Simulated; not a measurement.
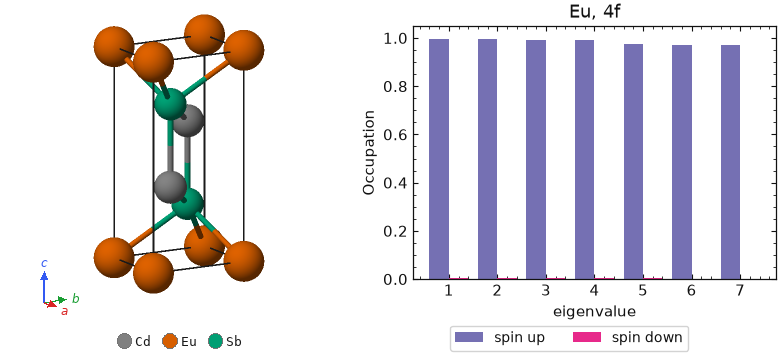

Eigenvalues of the local occupation matrix of the f shell (Löwdin-orthogonalised atomic projectors). The structure is drawn too. System: EuCd$_{2}$Sb$_{2}$, space group P-3m1, 5 atoms in the cell, EuCd2Sb2 type. Method: DFT PBEsol, scalar-relativistic, plane waves, PAW, spin-polarised, 8×8×4 k mesh, 420 eV cutoff, Gaussian smearing of 0.05 eV.

Counting eigenvalues over 0.6 as filled, Eu has 7 filled f states (f⁷), 7 up and 0 down; the eigenvalues sum to 6.9.

Spin-orbit coupling is left out, which matters for Eu. Open shells can settle in several states, and this one need not be the lowest.

The PBEsol single point behind this (5 atoms in its input) took 14 s of wall time on 4 threads of Arm Neoverse V2, with a peak memory of 0.8 GiB. The host was shared with other jobs. The program was a development build.
